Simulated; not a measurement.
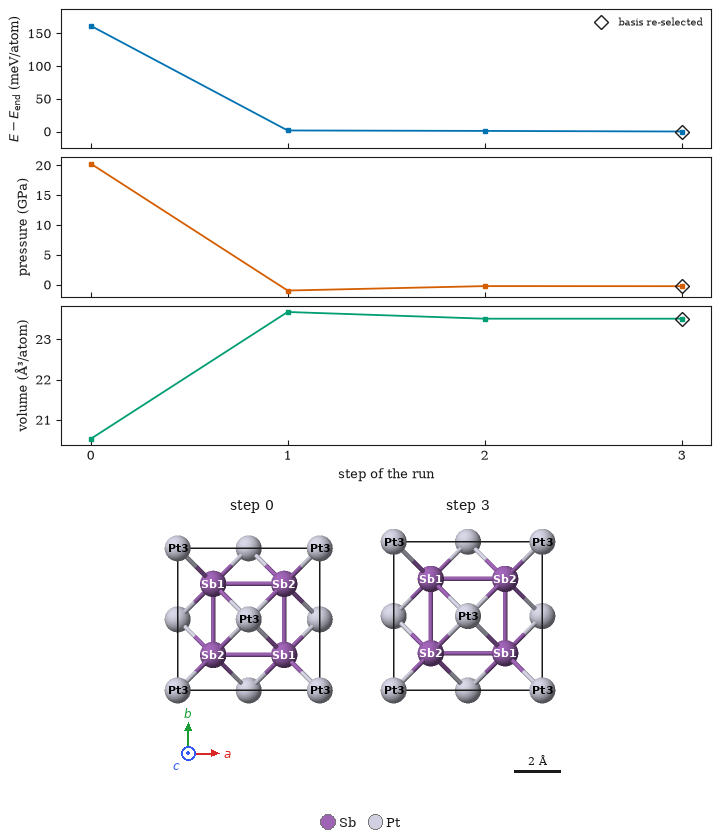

First and last geometry of a relaxation of a crystal of Sb2Pt (a generated structure, set up in Fm-3m) (coarse preliminary run), with the history of the run. A ball-and-stick model of the conventional cell (4 times the calculation's cell), seen along the c axis. Lengths and directions refer to the drawn axes.

Case: Al → Sb on all its sites, cell and atoms relaxed.

These are results of an electronic-structure code, DFT PBEsol, scalar-relativistic, plane waves, PAW, not measurements. (plane-wave cutoff 420 eV; k-point mesh 6 × 6 × 6; occupations gaussian; smearing width 0.1 eV; no spin polarisation; cell and atoms relaxed; force threshold 0.05 eV/Å; at most 60 steps)

**What do the curves and the structures tell?**

It converged. The atoms keep their places relative to the cell (all moves are under 0.005 Å). The drawn cell changes as follows: a = b = c 6.269 → 6.559 Å (+4.6 %); the volume changes by +14.5 %. Among the contacts that change: Sb1–Sb2 3.134 → 3.279 Å, Sb1–Pt3 2.714 → 2.840 Å. The space group stays Fm-3m (No. 225). After 2 accepted moves (3 points after the start) the energy has fallen by 162 meV per atom. All forces vanish by symmetry, so only the cell relaxes. Pressure: 20.32 GPa at the start and −0.25 GPa at the end. The SCF was repeated once at an unchanged geometry on a basis and grid sized afresh for the cell, which shifted the energy by 0.9 meV per atom at most. The run took 9 s on 1 thread of Arm Neoverse V1, on a shared host, peak memory 0.35 GiB.

```tsv
step	E − E(0), meV/atom	pressure, GPa	volume, Å³/atom	note
0	0.00	20.32	20.526	
1	-160.21	-0.98	23.677	
2	-160.91	-0.24	23.511	
3	-161.82	-0.25	23.511	same geometry, new basis
```
